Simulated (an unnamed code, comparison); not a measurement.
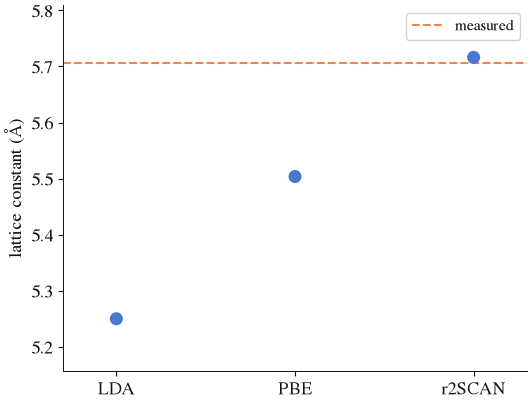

Plotted: lattice constant c (P6_3/mmc, standard setting) by several levels of theory beside the measured value for MnAs (hexagonal NiAs-type (alpha)), space group P6_3/mmc (No. 194).

Calculation (unnamed code): density functional and related methods for the ideal system with static nuclei, beside a published experiment.

measurement temperature 298 K.

The measurement: single-crystal X-ray diffraction; crystal grown from melt at 1 GPa.

Settings: LDA: 420 eV, k mesh 14×14×8, own relaxed cell; PBE: 420 eV, k mesh 12×12×8, own relaxed cell; r2SCAN: 500 eV, k mesh 12×12×8, own relaxed cell.

**What is the measured value?**

The measured value is 5.7054 ± 0.0008 Å.

**Which level comes nearest, and how far is each from the measurement?**

Nearest: r2SCAN. From nearest to farthest: r2SCAN 5.716 (+0.2 %); PBE 5.504 (−3.5 %); LDA 5.250 (−8.0 %) (values in Å).

Keep in mind: about the measurement: room-temperature value, in the ferromagnetic state; crystal quenched from 900 °C under 1 GPa; about the measurement and the calculation: same hexagonal axis of the same ferromagnetic phase, measured at room temperature against static zero-temperature cell; runs made as convergence tests (coarser mesh, lower cutoff, thinner slab) are left out here.

Notes kept with the whole set of runs made for this paper; some concern runs or levels that aren't shown here:
- the LDA run may lie on a higher electronic state than the lowest, so its differences and fits are less sure
- Formation energies are given only at levels where the runs of the elements are part of this collection.
- Several LDA runs start on purpose from the saved state of the run before and warn of a different spin seed; their moments stay within 0.005 μB of the ground state's.
- Several PBE (300 eV and coarse mesh) runs start on purpose from the saved state of the run before and warn of a different spin seed; their moments stay within 0.005 μB of the ground state's.
- Several PBE runs start on purpose from the saved state of the run before and warn of a different spin seed; their moments stay within 0.005 μB of the ground state's.
- The LDA cell ends -18 % in volume from the measured start cell (a check made for this comparison, not a message of the program); values at this cell carry that error.
- The PBE (300 eV and coarse mesh) energy-volume fit is poor and is not used.
- The PBE energy-volume fit is poor and is not used.
- The PBE without spin polarisation cell ends -17 % in volume from the measured start cell (a check made for this comparison, not a message of the program); values at this cell carry that error.
- The PBE without spin polarisation relaxation changes the shape of the cell by up to 6 % along one direction and so leaves the measured structure; properties taken at that cell are left out.
- The couplings of PBE about the ferromagnetic order favour another modulation; the mean field temperature of 843 K belongs to that modulation and is not compared.
- The r2SCAN energy-volume fit is poor and is not used.
- Under LDA the reported kind of order, in which the properties are taken, lies 1.6 meV/atom above the lowest one computed (antiferromagnetic, propagation vector (0, 0, 1/2) of the conventional cell).

Time and hardware: 5 of the runs behind this (unnamed code; inputs of 4 atoms) took 25 s to 3.3 min of wall time each (median 77 s), on 1 to 4 threads of various Arm Neoverse and Intel Xeon processors. Of these: r2SCAN fixed-volume relaxation, 25 s on 4 threads; LDA cell relaxation, 77 s on 2 threads; PBE cell relaxation (2 runs), 51 s to 3.3 min each on 2 to 4 threads. Launch command of the longest: `dft run input.yaml --threads 2 --pin off --max-ram 5120MiB --backend cpu --events-out ev --progress --plain --runs-dir out`. Each time covers all that its run computed. The hosts were shared, and the unnamed code was a development build.
